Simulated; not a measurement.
Nudged elastic band of Ti$_{8}$Si$_{8}$B (part 1 of 2)

The run: nudged elastic band of Ti$_{8}$Si$_{8}$B (defect cell, 17 atoms in the cell). Method and program: DFT PBE, scalar-relativistic, plane waves, PAW, no spin polarisation.

The structure derives from a Materials Project entry. It belongs to a series of runs on one base structure; here: climbing-image band for the jump of B by 2.76 A. Figures and captions count atoms from 1; the log counts them from 0 in places.

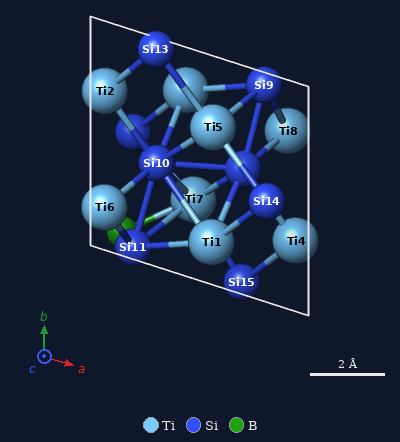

Figure 1. The starting structure (ball-and-stick view of the cell of the calculation, along the c axis; atoms are numbered from 1 in the order of the input). An atom can appear more than once, as a periodic image.

Input file
```yaml
crystal:
  lattice:
    - [0.0, -3.6496798989, 5.0079451027]
    - [0.0, -3.6496798989, -5.0079451027]
    - [6.5316152255, 0.0, 0.0]
  atoms:
    - { symbol: Ti, position: [0.5547924033, 0.184366026, 0.6748331778] }
    - { symbol: Ti, position: [0.0656317332, 0.695197156, 0.6748340103] }
    - { symbol: Ti, position: [0.4377366472, 0.8122280762, 0.3242305322] }
    - { symbol: Ti, position: [0.9405057059, 0.3094991469, 0.3226520085] }
    - { symbol: Ti, position: [0.5618567702, 0.6881125136, 0.8298346549] }
    - { symbol: Ti, position: [0.0638524744, 0.1861434151, 0.8242688482] }
    - { symbol: Ti, position: [0.4723325805, 0.3457208934, 0.1761423871] }
    - { symbol: Ti, position: [0.9042726472, 0.7776524881, 0.1761328006] }
    - { symbol: Si, position: [0.7971028553, 0.945541139, 0.5494885112] }
    - { symbol: Si, position: [0.3044554305, 0.452879464, 0.5494868858] }
    - { symbol: Si, position: [0.1968376893, 0.0531574579, 0.4504626653] }
    - { symbol: Si, position: [0.7006916873, 0.5493037145, 0.4744529727] }
    - { symbol: Si, position: [0.3009147345, 0.9490734028, 0.9571632006] }
    - { symbol: Si, position: [0.8092272676, 0.4407577655, 0.9400167321] }
    - { symbol: Si, position: [0.6944130928, 0.0531701805, 0.043550395] }
    - { symbol: Si, position: [0.1968100956, 0.5555712455, 0.0435447463] }
    - { symbol: B, position: [0.1462239028, 0.1037702081, 0.1547463953] }
basis:
  ecutwfc: 420
  xc_grid: 2
kpoints:
  mp_grid: { grid: [4, 4, 4], shift: [0.5, 0.5, 0.5] }
hamiltonian:
  xc: pbe
scf:
  occupations: { method: gaussian, width: 0.1 }
output:
  forces: true
neb:
  images: 5
  f_tol: 0.05
  max_iterations: 70
  order_check: false
  final_atoms:
    - { symbol: Ti, position: [0.5594942941, 0.1905008531, 0.6773479915] }
    - { symbol: Ti, position: [0.0622633528, 0.6877719238, 0.6757694678] }
    - { symbol: Ti, position: [0.4343682668, 0.804802844, 0.3251659897] }
    - { symbol: Ti, position: [0.9452075967, 0.315633974, 0.3251668222] }
    - { symbol: Ti, position: [0.5957273528, 0.7223475119, 0.8238671994] }
    - { symbol: Ti, position: [0.0276674195, 0.1542791066, 0.8238576129] }
    - { symbol: Ti, position: [0.4361475256, 0.3138565849, 0.1757311518] }
    - { symbol: Ti, position: [0.9381432298, 0.8118874864, 0.1701653451] }
    - { symbol: Si, position: [0.7993083127, 0.9506962855, 0.5255470273] }
    - { symbol: Si, position: [0.3031623107, 0.4468425421, 0.5495373347] }
    - { symbol: Si, position: [0.1955445695, 0.047120536, 0.4505131142] }
    - { symbol: Si, position: [0.7028971447, 0.554458861, 0.4505114888] }
    - { symbol: Si, position: [0.3031899044, 0.9444287545, 0.9564552537] }
    - { symbol: Si, position: [0.8055869072, 0.4468298195, 0.956449605] }
    - { symbol: Si, position: [0.6907727324, 0.0592422345, 0.0599832679] }
    - { symbol: Si, position: [0.1990852655, 0.5509265972, 0.0428367994] }
    - { symbol: B, position: [0.3537760972, 0.3962297919, -0.1547463953] }
```

Hardware: 4 threads of Arm Neoverse V1, 24 GiB of memory available, shared host.

Run as:
```bash
dft run input.yaml --threads 4 --pin off --max-ram 10240MiB --backend cpu --events-out ev --progress --plain --runs-dir out
```

Log
```
Warning: neb: disabling space-group detection — the band's intermediate images generally break the endpoint symmetry, so no spatial operation reduces the k-mesh or symmetrises the density, except that a semilocal band can use its path's symmetry ahead of convergence; time reversal is kept, so that k and −k are solved as one point where they differ and the mesh holds both, and exact exchange and, on two spinor components, a DFT+U term hold to it where the run has them: on two components no moment then forms, and a state that bears one, which a typed moment (crystal.atoms[].spin; refused beside efield: under a hybrid functional) reaches, can lie lower, under hf by electronvolts; crystal.symmetry.detect: false (a key that needs symmetry detection or time reversal refuses this as the deck is read) with time_reversal: false beside it drops time reversal too
Engine: dft, aarch64-unknown-linux-gnu
Pseudopotentials: kind: paw
Pseudopotential: Ti, paw, valence charge 12, recommended cutoff 420 eV (normal), Ti.paw
Pseudopotential: Si, paw, valence charge 4, recommended cutoff 420 eV (normal), Si.paw
Pseudopotential: B, paw, valence charge 3, recommended cutoff 420 eV (normal), B.paw
Functional definition: PBE
  parameter kappa = 0.804
  parameter beta = 0.06672455060314922
  exchange = pbe_x(kappa = kappa, mu = beta*pi^2/3)
  correlation = pbe_c(beta = beta)
parallel-image band execution: 4 concurrent image workers
NEB image 0
Crystal: 17 atoms, lattice volume = 238.762 Å³
Basis set: ecut = 420 eV, 4649 PW (Γ), exchange–correlation on 90×90×90 points (8 copies of the dense FFT grid, shifted against one another)
Bands: 83, of which v1, the nominal top of the filled ones, is band 66 counted from 1 (65 counted from 0)
Symmetry: 1 space group operations
k-points: 32 of 64 (time reversal used)
Non-local potential: Ti, projectors of the file, l = 0: 3, l = 1: 2, l = 2: 3, l = 3: 1
Non-local potential: Si, projectors of the file, l = 0: 2, l = 1: 2, l = 2: 2
Non-local potential: B, projectors of the file, l = 0: 2, l = 1: 2, l = 2: 1
PAW form: soft (Blöchl's): semilocal exchange-correlation on the pseudo side does not see the compensation charge
PAW one-centre angular grid: Ti, 590 points (default); XC on 64 Gauss nodes
PAW one-centre angular grid: Si, 110 points (default); XC on 64 Gauss nodes
PAW one-centre angular grid: B, 110 points (default); XC on 64 Gauss nodes
Initial density: superposition of atomic densities (neutral atoms: chi_scale 0, normalization atom), corrected by the library's trained network
Initial wavefunctions: pseudopotential atomic-orbital guess
Functional: x = pbe(κ = 0.804, μ = 0.2195149727645171), c = pbe(β = 0.06672455060314922)
SCF iter   1: F=—  HF=-25250.819044 eV  |F-HF|=—  |Δ(HF+E_count)|=         —  Δρ=5.47e-3  dr2=1.11e-1  ethr=1.77e-3  ⟨swp⟩=6.7  Hψ=11417  notcnv=0
preconditioner: auto → Kerker (q_TF=auto, 2.469 Å⁻¹)  [metal: Δε(μ)=0.029 eV  Ē_g=5.587 eV  σ=0.100 eV  W_gap=0.16  n_scr=64 (ndim 8)  ℏωp=19.7 eV  f_vac=0.000  D(μ)=6.90/eV (n_scr^D=52)]
SCF iter   2: F=—  HF=-25250.805192 eV  |F-HF|=—  |Δ(HF+E_count)|=   1.39e-2  Δρ=2.67e-3  dr2=2.64e-2  ethr=8.44e-5  ⟨swp⟩=2.0  Hψ=3352  notcnv=0
SCF iter   3: F=—  HF=-25250.801256 eV  |F-HF|=—  |Δ(HF+E_count)|=   3.94e-3  Δρ=8.38e-4  dr2=3.28e-3  ethr=2.02e-5  ⟨swp⟩=2.2  Hψ=3075  notcnv=0
SCF iter   4: F=—  HF=-25250.800639 eV  |F-HF|=—  |Δ(HF+E_count)|=   6.17e-4  Δρ=2.12e-4  dr2=1.77e-4  ethr=2.50e-6  ⟨swp⟩=2.0  Hψ=3321  notcnv=0
SCF iter   5: F=—  HF=-25250.800598 eV  |F-HF|=—  |Δ(HF+E_count)|=   4.09e-5  Δρ=5.22e-5  dr2=7.42e-6  ethr=1.35e-7  ⟨swp⟩=2.0  Hψ=3427  notcnv=0
SCF iter   6: F=—  HF=-25250.800510 eV  |F-HF|=—  |Δ(HF+E_count)|=   8.75e-5  Δρ=1.39e-5  dr2=6.58e-7  ethr=5.66e-9  ⟨swp⟩=2.1  Hψ=3384  notcnv=0
SCF iter   7: F=-25250.800510 eV  HF=-25250.800510 eV  |F-HF|=1.59e-8  |Δ(HF+E_count)|=   1.23e-7  Δρ=3.18e-6  dr2=3.41e-8  ethr=7.63e-11  ⟨swp⟩=4.5  Hψ=8107  notcnv=0
SCF 1 converged in 7 iterations: F = -25250.800510 eV  dr2 = 3.41e-8
  greatest PAW one-centre occupation: 0.999 electrons in one spin orbital (limit 2), on the Ti atom at site 6 (counted from 0), in its partial waves of l = 0
NSCF: frozen V_eff on 32 k-points
NEB image 6
SCF iter   1: F=—  HF=-25250.818978 eV  |F-HF|=—  |Δ(HF+E_count)|=         —  Δρ=5.47e-3  dr2=1.11e-1  ethr=1.77e-3  ⟨swp⟩=6.6  Hψ=11404  notcnv=0
SCF iter   2: F=—  HF=-25250.805154 eV  |F-HF|=—  |Δ(HF+E_count)|=   1.38e-2  Δρ=2.67e-3  dr2=2.64e-2  ethr=8.44e-5  ⟨swp⟩=2.0  Hψ=3350  notcnv=0
SCF iter   3: F=—  HF=-25250.801221 eV  |F-HF|=—  |Δ(HF+E_count)|=   3.93e-3  Δρ=8.38e-4  dr2=3.28e-3  ethr=2.02e-5  ⟨swp⟩=2.2  Hψ=3076  notcnv=0
SCF iter   4: F=—  HF=-25250.800603 eV  |F-HF|=—  |Δ(HF+E_count)|=   6.19e-4  Δρ=2.11e-4  dr2=1.76e-4  ethr=2.50e-6  ⟨swp⟩=2.0  Hψ=3321  notcnv=0
SCF iter   5: F=—  HF=-25250.800565 eV  |F-HF|=—  |Δ(HF+E_count)|=   3.76e-5  Δρ=5.21e-5  dr2=7.41e-6  ethr=1.34e-7  ⟨swp⟩=2.0  Hψ=3427  notcnv=0
SCF iter   6: F=—  HF=-25250.800510 eV  |F-HF|=—  |Δ(HF+E_count)|=   5.44e-5  Δρ=1.37e-5  dr2=6.47e-7  ethr=5.65e-9  ⟨swp⟩=2.2  Hψ=3441  notcnv=0
SCF iter   7: F=-25250.800510 eV  HF=-25250.800510 eV  |F-HF|=1.57e-8  |Δ(HF+E_count)|=   1.22e-7  Δρ=3.17e-6  dr2=3.38e-8  ethr=7.63e-11  ⟨swp⟩=4.4  Hψ=8106  notcnv=0
SCF 2 converged in 7 iterations: F = -25250.800510 eV  dr2 = 3.38e-8
[... from here on the iterations of each SCF are left out, up to the last one ...]
NSCF: frozen V_eff on 32 k-points
NEB end point (image 0): max|allowed force component| = 1.773e-2 eV/Å (the criterion of neb.relax_end_points is 1.000e-2)
NEB end point (image 6): max|allowed force component| = 1.773e-2 eV/Å (the criterion of neb.relax_end_points is 1.000e-2)
NEB image 1
preconditioner: auto → Kerker (q_TF=auto, 2.469 Å⁻¹)  [metal: Δε(μ)=0.021 eV  Ē_g=5.583 eV  σ=0.100 eV  W_gap=0.12  n_scr=64 (ndim 8)  ℏωp=19.7 eV  f_vac=0.000  D(μ)=7.35/eV (n_scr^D=64)]
SCF 3 converged in 7 iterations: F = -25249.540341 eV  dr2 = 4.01e-8
NEB image 2
preconditioner: auto → Kerker (q_TF=auto, 2.469 Å⁻¹)  [metal: Δε(μ)=0.003 eV  Ē_g=5.569 eV  σ=0.100 eV  W_gap=0.02  n_scr=64 (ndim 8)  ℏωp=19.7 eV  f_vac=0.000  D(μ)=6.33/eV (n_scr^D=36)]
SCF 4 converged in 7 iterations: F = -25247.160420 eV  dr2 = 5.69e-8
NEB image 3
preconditioner: auto → Kerker (q_TF=auto, 2.469 Å⁻¹)  [metal: Δε(μ)=0.002 eV  Ē_g=5.542 eV  σ=0.100 eV  W_gap=0.01  n_scr=64 (ndim 8)  ℏωp=19.7 eV  f_vac=0.000  D(μ)=6.03/eV (n_scr^D=36)]
SCF 5 converged in 7 iterations: F = -25245.679259 eV  dr2 = 5.99e-8
NEB image 4
SCF 6 converged in 7 iterations: F = -25247.160420 eV  dr2 = 5.76e-8
NEB image 5
SCF 7 converged in 7 iterations: F = -25249.540341 eV  dr2 = 3.98e-8
NEB iter   1: max|band force component| = 7.831e0 eV/Å  barrier→ = 5.1213 eV  barrier← = 5.1213 eV  Δτ_max = 0.1766 Å  (49 SCF iters)
NEB image 1
Initial density: handed on by an earlier stage of this run
Initial wavefunctions: those handed on with the density
preconditioner: auto → Kerker (q_TF=auto, 2.469 Å⁻¹)  [metal: Δε(μ)=0.014 eV  Ē_g=5.609 eV  σ=0.100 eV  W_gap=0.08  n_scr=64 (ndim 8)  ℏωp=19.7 eV  f_vac=0.000  D(μ)=7.82/eV (n_scr^D=64)]
SCF 8 converged in 8 iterations: F = -25250.040095 eV  dr2 = 1.19e-8
NEB image 2
preconditioner: auto → Kerker (q_TF=auto, 2.469 Å⁻¹)  [metal: Δε(μ)=0.018 eV  Ē_g=5.590 eV  σ=0.100 eV  W_gap=0.10  n_scr=64 (ndim 8)  ℏωp=19.7 eV  f_vac=0.000  D(μ)=7.30/eV (n_scr^D=64)]
SCF 9 converged in 8 iterations: F = -25248.804138 eV  dr2 = 3.25e-8
NEB image 3
preconditioner: auto → Kerker (q_TF=auto, 2.469 Å⁻¹)  [metal: Δε(μ)=0.017 eV  Ē_g=5.580 eV  σ=0.100 eV  W_gap=0.10  n_scr=64 (ndim 8)  ℏωp=19.7 eV  f_vac=0.000  D(μ)=7.13/eV (n_scr^D=56)]
SCF 10 converged in 8 iterations: F = -25248.104496 eV  dr2 = 3.83e-8
NEB image 4
SCF 11 converged in 8 iterations: F = -25248.804138 eV  dr2 = 3.23e-8
NEB image 5
SCF 12 converged in 8 iterations: F = -25250.040095 eV  dr2 = 1.20e-8
NEB iter   2: max|band force component| = 3.290e0 eV/Å  barrier→ = 2.6960 eV  barrier← = 2.6960 eV  Δτ_max = 0.1427 Å  (40 SCF iters)
[... from here on the SCF iterations and repeated set-up lines of each step are left out, up to the last step ...]
NEB image 1
SCF 13 converged in 8 iterations: F = -25250.277522 eV  dr2 = 7.04e-9
NEB image 2
SCF 14 converged in 8 iterations: F = -25249.432544 eV  dr2 = 2.91e-8
NEB image 3
SCF 15 converged in 8 iterations: F = -25248.890148 eV  dr2 = 1.47e-8
NEB image 4
SCF 16 converged in 8 iterations: F = -25249.432544 eV  dr2 = 2.97e-8
NEB image 5
SCF 17 converged in 8 iterations: F = -25250.277522 eV  dr2 = 7.07e-9
NEB iter   3: max|band force component| = 8.631e-1 eV/Å  barrier→ = 1.9104 eV  barrier← = 1.9104 eV  Δτ_max = 0.0497 Å  (40 SCF iters)
NEB image 1
SCF 18 converged in 7 iterations: F = -25250.345956 eV  dr2 = 1.84e-8
NEB image 2
SCF 19 converged in 7 iterations: F = -25249.502301 eV  dr2 = 2.19e-8
NEB image 3
SCF 20 converged in 7 iterations: F = -25248.956389 eV  dr2 = 2.87e-8
NEB image 4
SCF 21 converged in 7 iterations: F = -25249.502301 eV  dr2 = 2.19e-8
NEB image 5
SCF 22 converged in 7 iterations: F = -25250.345956 eV  dr2 = 1.85e-8
NEB iter   4: max|band force component| = 1.889e-1 eV/Å  barrier→ = 1.8441 eV  barrier← = 1.8441 eV  CI = image 3  Δτ_max = 0.0195 Å  (35 SCF iters)
NEB image 1
SCF 23 converged in 6 iterations: F = -25250.367115 eV  dr2 = 6.96e-8
NEB image 2
SCF 24 converged in 6 iterations: F = -25249.511513 eV  dr2 = 5.57e-8
NEB image 3
SCF 25 converged in 6 iterations: F = -25248.962117 eV  dr2 = 5.18e-8
NEB image 4
SCF 26 converged in 6 iterations: F = -25249.511513 eV  dr2 = 5.56e-8
NEB image 5
SCF 27 converged in 6 iterations: F = -25250.367115 eV  dr2 = 6.93e-8
NEB iter   5: max|band force component| = 5.214e-2 eV/Å  barrier→ = 1.8384 eV  barrier← = 1.8384 eV  CI = image 3  Δτ_max = 0.0037 Å  (30 SCF iters)
NEB image 1
preconditioner: auto → Kerker (q_TF=auto, 2.469 Å⁻¹)  [metal: Δε(μ)=0.039 eV  Ē_g=5.576 eV  σ=0.100 eV  W_gap=0.22  n_scr=64 (ndim 8)  ℏωp=19.7 eV  f_vac=0.000  D(μ)=7.84/eV (n_scr^D=64)]
SCF 28 converged in 6 iterations: F = -25250.367991 eV  dr2 = 3.21e-9
NEB image 2
preconditioner: auto → Kerker (q_TF=auto, 2.469 Å⁻¹)  [metal: Δε(μ)=0.014 eV  Ē_g=5.552 eV  σ=0.100 eV  W_gap=0.08  n_scr=64 (ndim 8)  ℏωp=19.7 eV  f_vac=0.000  D(μ)=8.28/eV (n_scr^D=64)]
SCF 29 converged in 6 iterations: F = -25249.512196 eV  dr2 = 1.18e-9
NEB image 3
preconditioner: auto → Kerker (q_TF=auto, 2.469 Å⁻¹)  [metal: Δε(μ)=0.005 eV  Ē_g=5.545 eV  σ=0.100 eV  W_gap=0.03  n_scr=64 (ndim 8)  ℏωp=19.7 eV  f_vac=0.000  D(μ)=8.38/eV (n_scr^D=66)]
SCF 30 converged in 6 iterations: F = -25248.962459 eV  dr2 = 5.11e-10
NEB image 4
SCF 31 converged in 6 iterations: F = -25249.512196 eV  dr2 = 1.27e-9
NEB image 5
iter 1 solved again at ethr=5.37e-7 eV; its pass at ethr=3.10e-3 eV (dr2=7.03e-4 eV) is discarded
SCF iter   1: F=—  HF=-25250.368198 eV  |F-HF|=—  |Δ(HF+E_count)|=         —  Δρ=3.68e-4  dr2=7.11e-4  ethr=5.37e-7  ⟨swp⟩=2.0  Hψ=10007  notcnv=0
SCF iter   2: F=—  HF=-25250.368119 eV  |F-HF|=—  |Δ(HF+E_count)|=   7.91e-5  Δρ=1.95e-4  dr2=2.23e-4  ethr=5.37e-7  ⟨swp⟩=1.0  Hψ=2656  notcnv=0
SCF iter   3: F=—  HF=-25250.368080 eV  |F-HF|=—  |Δ(HF+E_count)|=   3.81e-5  Δρ=2.59e-5  dr2=3.77e-6  ethr=1.71e-7  ⟨swp⟩=2.0  Hψ=3484  notcnv=0
SCF iter   4: F=—  HF=-25250.367991 eV  |F-HF|=—  |Δ(HF+E_count)|=   8.99e-5  Δρ=7.13e-6  dr2=2.31e-7  ethr=2.88e-9  ⟨swp⟩=2.1  Hψ=3731  notcnv=0
iter 5 did not close the SCF: its close was put off for the readings that it lacked (scf_convergence_deferred on its scf_iter line)
SCF iter   5: F=-25250.367990 eV  HF=-25250.367990 eV  |F-HF|=1.85e-8  |Δ(HF+E_count)|=   4.48e-8  Δρ=2.76e-6  dr2=2.29e-8  ethr=1.76e-10  ⟨swp⟩=2.6  Hψ=4225  notcnv=0
SCF iter   6: F=-25250.367990 eV  HF=-25250.367990 eV  |F-HF|=2.62e-9  |Δ(HF+E_count)|=   4.67e-9  Δρ=1.05e-6  dr2=3.16e-9  ethr=1.75e-11  ⟨swp⟩=1.9  Hψ=9069  notcnv=0
SCF 32 converged in 6 iterations: F = -25250.367990 eV  dr2 = 3.16e-9
NEB image 1
NSCF: frozen V_eff on 32 k-points
NEB image 2
NSCF: frozen V_eff on 32 k-points
NEB image 4
NSCF: frozen V_eff on 32 k-points
NEB image 5
NSCF: frozen V_eff on 32 k-points
NEB image 3
NSCF: frozen V_eff on 32 k-points
the band table was solved once a step of the walk had ended and its energy, with any forces and stress, was formed, with the checks that follow a solve (10144 applications of the Hamiltonian). They found nothing against the state; the energy, forces and stress were not computed again (output.eigenvalues in the input reference)
NEB iter   6: max|band force component| = 1.898e-2 eV/Å  barrier→ = 1.8381 eV  barrier← = 1.8381 eV  CI = image 3  Δτ_max = 0.0000 Å  (30 SCF iters)
```

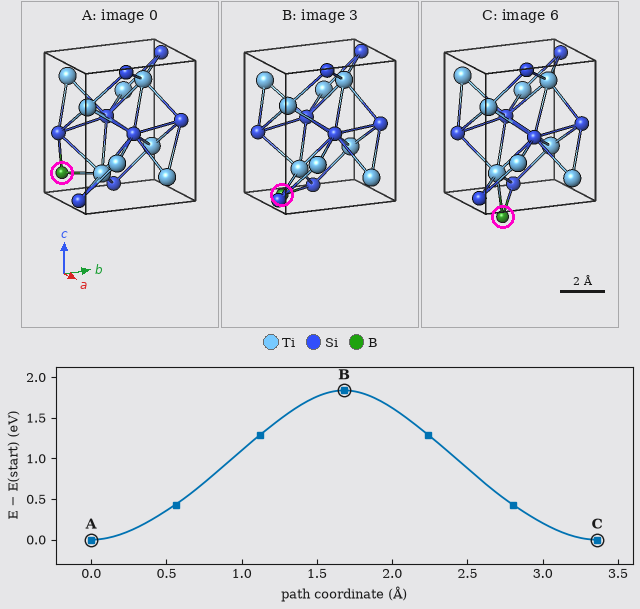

Figure 2. Images of the last band (counted from 0; ball-and-stick, simulation cell, seen slightly off an axis), with the moving atom and its periodic copies ringed, above the energy along the path; the line is a cubic interpolation that uses the forces. The highest image is number 3, 1.838 eV above the start and 1.838 eV above the end (the climbing image); start and end have the same energy. The path is 3.36 Å long, and B17 moves most (2.76 Å). The band converged in 6 iterations.

```
SCF converged after 6 iterations
Free energy (F): -25248.962459 eV
Harris-Foulkes:  -25248.962459 eV  (|F-HF|=3.82e-10)
Internal energy: -25248.920617 eV  (E = F + TS)
E sigma→0 (E₀):  -25248.941538 eV
Entropy (-TS):   -0.041842 eV (-2.461 meV/atom)
Fermi energy:    13.299178 eV
--- Per-component energies (eV) ---
  E_band       = -1036.283221
  E_kinetic    = 2595.910480
  E_local      = -7427.325216  (includes V_loc(G=0)·N_el)
  E_nonlocal   = 285.848460
  E_hartree    = 3161.078365
  E_xc         = -1275.738988
  E_vxc        = -1417.904164  (∫ρ·V_xc dr)
  E_paw        = -12565.663287  (= ΣΔE_a)
  E_vpaw       = -1394.971583  (= ΣTr[D̂ρ^β])
  E_aug_tail   = 0.001025  (compensation charges beyond the density's cutoff)
  E_ewald      = -10023.031456
  E_smearing   = -0.041842  (= −TS)
  E_closure    = -0.000000  (closes the sum)
  Σ components = -25248.962459   (vs F -25248.962459, Δ=0.00e0)
--- Forces (eV/Å), atoms counted from 1 ---
  atom   1  Ti    -0.00172384     0.00011728    -0.00202217
  atom   2  Ti     0.00173946    -0.00046833     0.00145680
  atom   3  Ti    -0.00173933     0.00046784    -0.00145643
  atom   4  Ti     0.00172405    -0.00011725     0.00202187
  atom   5  Ti     0.00129610     0.00120863    -0.00050045
  atom   6  Ti     0.00162031    -0.00151478     0.00389733
  atom   7  Ti    -0.00162052     0.00151483    -0.00389746
  atom   8  Ti    -0.00129630    -0.00120842     0.00050033
  atom   9  Si     0.00318990    -0.00286879     0.00143595
  atom  10  Si    -0.00139613    -0.00303293     0.00002594
  atom  11  Si     0.00139613     0.00303198    -0.00002486
  atom  12  Si    -0.00318942     0.00286992    -0.00143686
  atom  13  Si     0.00751818    -0.00423895     0.00305475
  atom  14  Si     0.00012353     0.00019550     0.00008951
  atom  15  Si    -0.00012374    -0.00019479    -0.00008966
  atom  16  Si    -0.00751880     0.00423865    -0.00305460
  atom  17  B      0.00000041    -0.00000028     0.00000014
  max |Σ_I F_I| component: 1.43e-7 eV/Å
--- Band table (eV; the first three rows and the last of 32) ---
```

Cost: the PBE path search behind this (17 atoms in its input) took 17 min on 4 threads of Arm Neoverse V1. The machine was shared with other jobs. The program was a development build.
